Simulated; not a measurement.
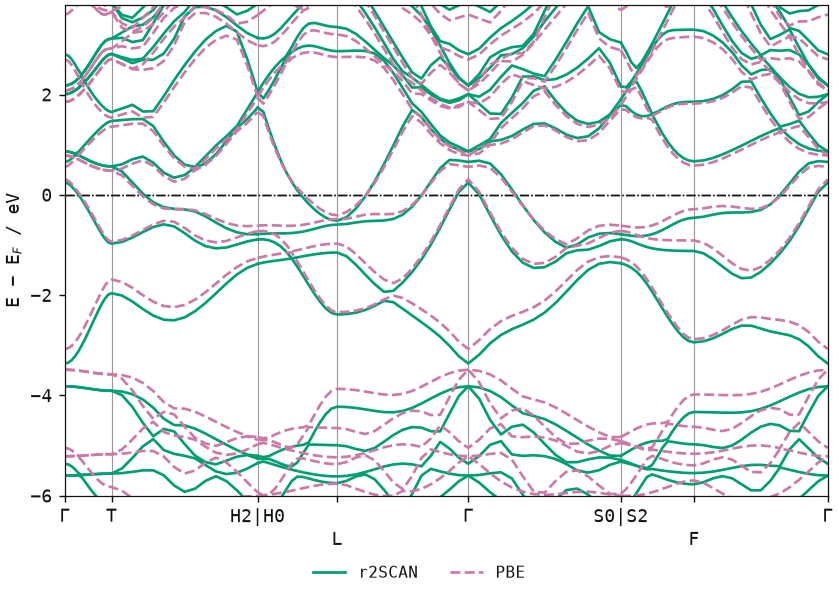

Band structures of Hf$_{3}$N$_{2}$, space group R-3m, 5 atoms in the cell, by two methods on the same cell. Each is counted from its own Fermi level.

**What changes from one method to the other?**

Both give a metal. The 4 bands that come within 1 eV of the Fermi level differ by 0.10 eV on average and by 0.25 eV at most (between L and Γ).

Settings. r2SCAN: DFT r2SCAN, scalar-relativistic, plane waves, PAW, no spin polarisation, 12×12×12 k mesh, 500 eV cutoff. PBE: DFT PBE, scalar-relativistic, plane waves, PAW, no spin polarisation, 12×12×12 k mesh, 420 eV cutoff, Gaussian smearing of 0.1 eV.

Spin-orbit coupling is left out, which matters for Hf.

Timing: of two timed runs behind this, the shorter needed 3.8 min of wall time and the longer 6 min, on one thread of Intel Xeon Platinum 8259CL (Skylake/Cascade Lake). Shared hosts; development build.
